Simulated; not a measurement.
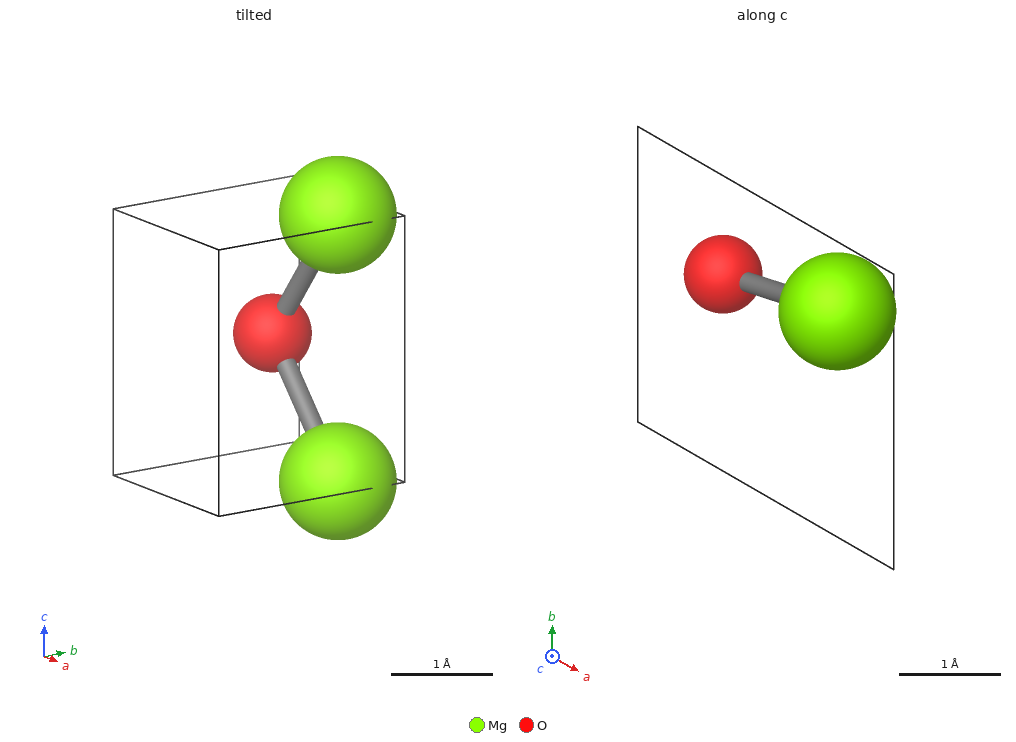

We look at a ball-and-stick model of the crystal slightly off an axis and along the c axis. The edges of the simulation cell are marked.

Input deck:
```yaml
crystal:
  lattice:
    - [2.9380209034, 0.0, 0.0]
    - [-1.4690104517, 2.5444007392, 0.0]
    - [0.0, 0.0, 2.67968]
  atoms:
    - { symbol: Mg, position: [-0.220015508, -0.2358119107, 0.0] }
    - { symbol: O, position: [0.3333333333, 0.6666666667, 0.5] }
basis:
  ecutwfc: 420
kpoints:
  mp_grid: { grid: [9, 9, 8] }
hamiltonian:
  xc: pbe
scf:
  occupations: { method: gaussian, width: 0.05 }
output:
  forces: true
  stress: true
  eigenvalues: true
```
Run as:
```sh
dft run input.yaml --threads 1 --pin off --max-ram 1228MiB --backend cpu --events-out ev --progress --plain --runs-dir out
```

Electronic-structure method: DFT PBE, scalar-relativistic, plane waves, PAW. Parameters: a plane-wave cutoff of 420 eV, k-grid 9×9×8, Gaussian smearing of 0.05 eV, no spin polarisation.

Is the electronic structure metallic or gapped?

A semiconductor at this level, with a gap of 2.42 eV on the k-mesh (the true edges may lie between mesh points, so the gap can be somewhat smaller).

What is the pressure at this volume?

The computed pressure is 24.3 GPa (compressed: it would expand). The stress isn't hydrostatic: its largest component is 38.4 GPa in size.

Starting structure: a structure listed in the Materials Project. The cell was then strained or its atoms displaced on purpose. A calculation with the program used it as input.

At this level of theory the cell isn't at rest (compressed, at 24 GPa and force components up to 3.7 eV/Å), so its distances can differ from those at equilibrium, the more so the softer the solid.

Cost: the PBE single point behind this (2 atoms in its input) needed 5.4 s (wall time) on one thread (processor not recorded). The program was a development build.
